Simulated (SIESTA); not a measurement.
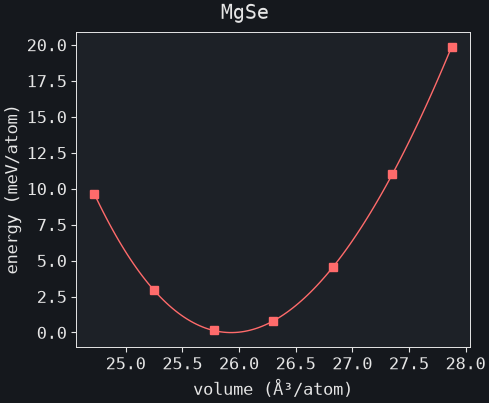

The picture above shows the energy against volume for MgSe, space group P6_3mc (No. 186).

Cell as given: a = 4.221 Å, b = 4.221 Å, c = 6.817 Å, α = 90.00°, β = 90.00°, γ = 120.00°; 4 atoms.

How it was computed, with SIESTA 5.4.2: DFT in numerical atomic orbitals with pseudopotentials, no spin polarisation; energies at scaled volumes of the given cell, shape and fractions fixed, counted from the fit's minimum, third-order Birch-Murnaghan fit. Level: LDA.

- k mesh: 7×7×4
- occupations: Fermi–Dirac
- smearing width: 0.05 eV
- potentials: PseudoDojo 0.4 standard, converted to PSML, two zetas on semicore shells
- program settings: basis DZP, mesh cutoff 800 Ry

This calculation gives: equilibrium volume 25.93 Å³/atom and bulk modulus 50.1 GPa.

Now Se is replaced by S on all its sites, which gives MgS in the same structure. The second calculation uses k mesh 8×8×4. Predict the effect.

The equilibrium volume falls from 25.93 to 22.58 Å³/atom (−13 %) and the bulk modulus rises from 50.1 to 59.2 GPa (+18 %).

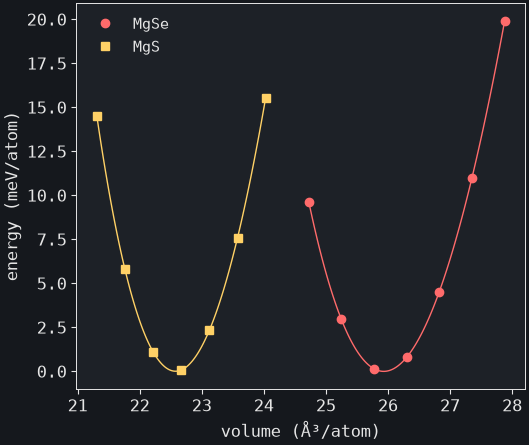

The two results together.

For both, limits of the calculation: mulliken charges of long orbitals; shape and atomic fractions are frozen while scaling, which makes layered, chain and framework solids too stiff.

V0 and the bulk modulus come from third-order Birch–Murnaghan fits.

Of two timed runs behind this (LDA equation of state; inputs of 4 atoms), the shorter took 3.5 min of wall time and the longer 3.8 min, on one thread of Arm Neoverse V1 or Arm Neoverse V2. The hosts were shared with other jobs.
